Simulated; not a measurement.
CsBr: several calculations on one system

Part 1: A change

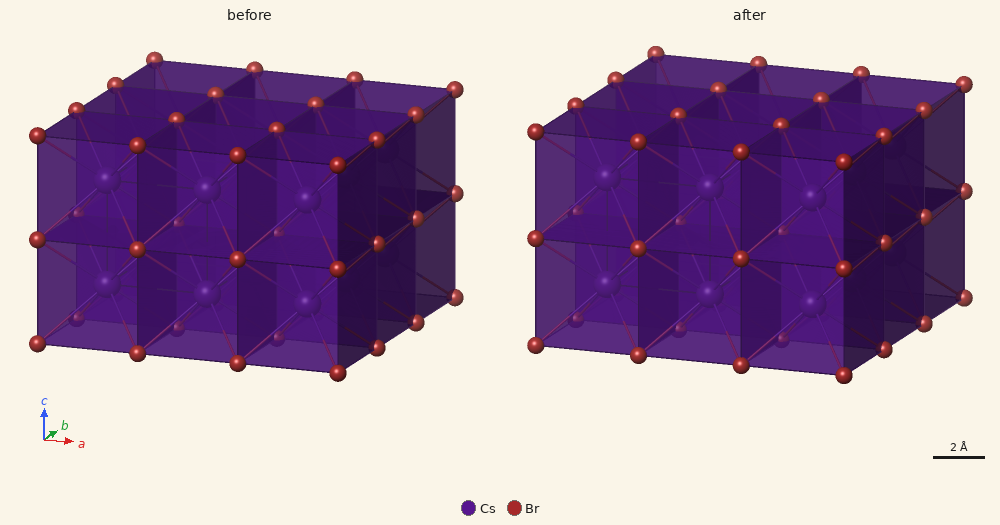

Left: a symmetric starting cell of CsBr. Right: the same structure after one change, at the same scale. A polyhedral model of the cell of the calculation, repeated 2 × 2 × 1 with one cell outlined, seen slightly off an axis.

All numbers below come from DFT PBE, scalar-relativistic, plane waves, PAW. Settings: plane-wave cutoff 420 eV; k-point mesh 6 × 6 × 6; occupations gaussian; smearing width 0.02 eV; no spin polarisation.

Q: What was changed?

A: All lengths are scaled by +2.6 % (volume +8.1 %), the atoms keeping their fractional coordinates. No relaxation follows. The starting cell wasn't computed here and needn't be at equilibrium, so the pressure needn't be due to the change alone.

Q: How do the computed properties respond?

A: Among the bonded contacts that change: Br–Cs 3.712 → 3.810 Å. The space group stays Pm-3m (No. 221). The pressure is −0.1 GPa (not all of it need come from the change, since the unchanged cell can be under pressure at this level too). All forces vanish by symmetry.

Part 2: A change

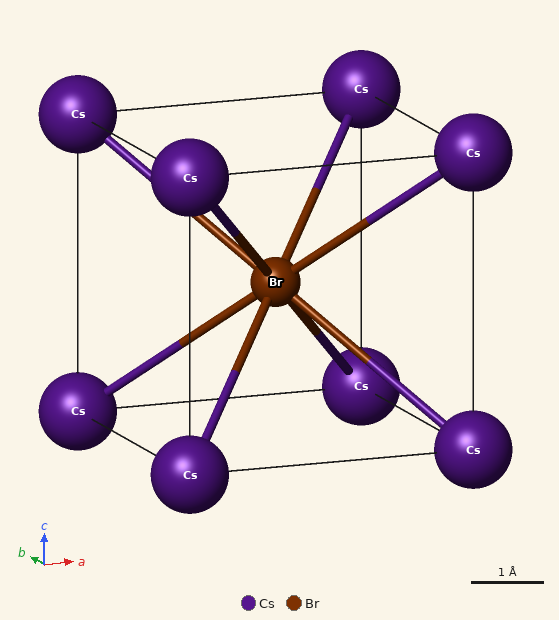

Reference structure: a symmetric starting cell of CsBr. The picture is a ball-and-stick view of the cell of the calculation, seen slightly off an axis.

Computed with DFT PBE, scalar-relativistic, plane waves, PAW. Settings: plane-wave cutoff 420 eV; k-point mesh 6 × 6 × 6; occupations gaussian; smearing width 0.02 eV; no spin polarisation.

The variant: All lengths are scaled by +4.6 % (volume +14.4 %), the atoms keeping their fractional coordinates. No relaxation follows. The starting cell wasn't computed here and needn't be at equilibrium, so the pressure needn't be due to the change alone.

What does the calculation give for the changed structure?

Answer. The pressure is −0.7 GPa (not all of it need come from the change, since the unchanged cell can be under pressure at this level too). All forces vanish by symmetry. Among the bonded contacts that change: Br–Cs 3.712 → 3.882 Å. The space group stays Pm-3m (No. 221).

Drawn alike, the variant:

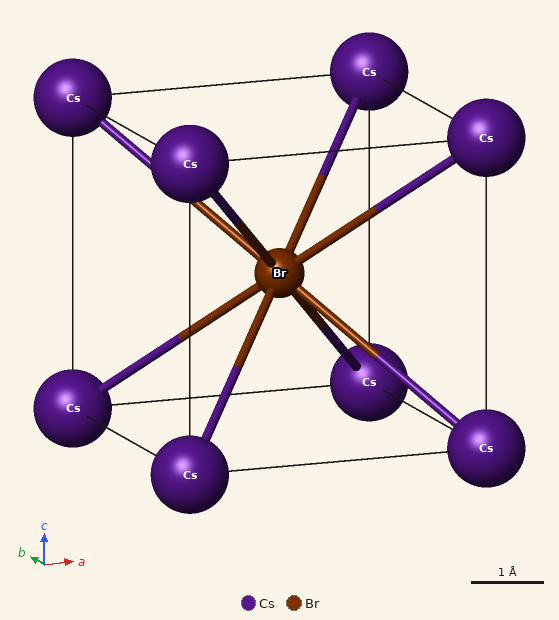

Part 3: Distortion

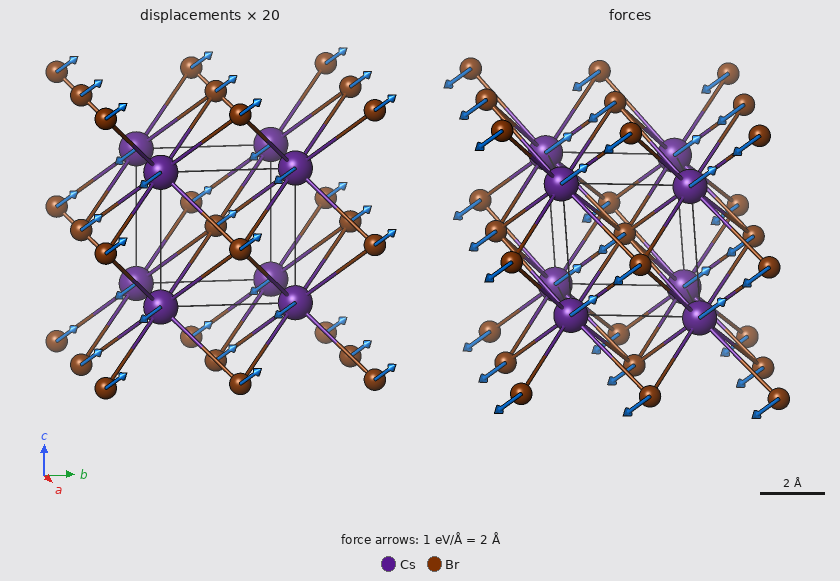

Left: a symmetric starting cell of CsBr, with blue arrows for the displacements applied to it (without the part that the change of the cell carries along). Right: the displaced structure with the computed forces. Besides, the cell is strained by −15.2 % along [1 1 1] and +2.8 % across it (volume −10.4 %). The picture is a ball-and-stick view of the cell of the calculation, seen slightly off an axis.

These are results of DFT PBE, scalar-relativistic, plane waves, PAW, not measurements. Settings: plane-wave cutoff 420 eV; k-point mesh 6 × 6 × 6; occupations gaussian; smearing width 0.02 eV; no spin polarisation.

**Describe the distortion and the response.**

Atoms are displaced by 0.05 Å relative to the cell: Br 0.05 Å along [1 1 1], Cs 0.05 Å along [−1 −1 −1]. No relaxation follows. The starting cell wasn't computed here and needn't be at equilibrium, so the pressure needn't be due to the change alone. The pressure is 6.0 GPa (not all of it need come from the change, since the unchanged cell can be under pressure at this level too). The principal stresses (compression positive) are 14.5 GPa along [1 1 1] and 1.8 GPa across it. The largest forces, 0.64 eV/Å, act on Cs and Br; on the Cs atom it points along [1 1 1]. The forces point straight back along the displacements (cosine −1.00). Near-neighbour distances before and after: Br–Cs 3.712 → 3.046 to 3.777 Å. The space group (tolerance 0.01 Å) goes from Pm-3m (No. 221) to R3m (No. 160).

Time and hardware: 3 timed runs behind this (PBE single point; inputs of 2 atoms) took 5.2 to 7.7 s of wall time each, on one thread (processor not recorded). Launch command: `dft run input.yaml --threads 1 --pin off --max-ram 1331MiB --backend cpu --events-out ev --progress --plain --runs-dir out`. The program was a development build.
